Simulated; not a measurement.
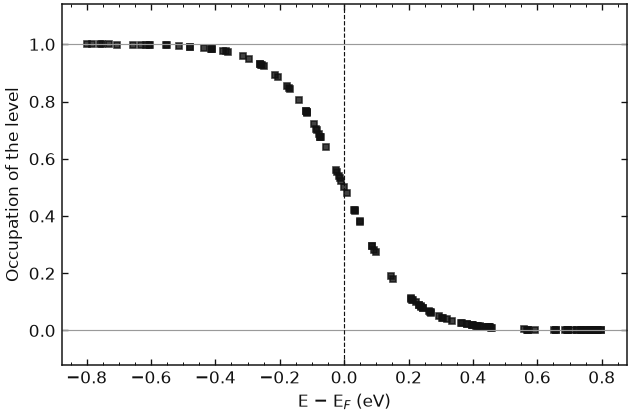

Occupations of the one-electron levels of the k mesh against their energy, from a run on PrO, space group Fm-3m, 2 atoms in the cell, with the program.

Question: Name the smearing function and its width.

Answer: Fermi-Dirac smearing with a width of 0.1 eV. The occupations stay between 0 and 1 and have long exponential tails; the slope at the Fermi level is 1/(4 × width).

Cost: a run of the calculation behind this (2 atoms in its input) needed 2.9 min (wall time) on one thread of Arm Neoverse V2. The host was shared with other jobs. The program was a development build.
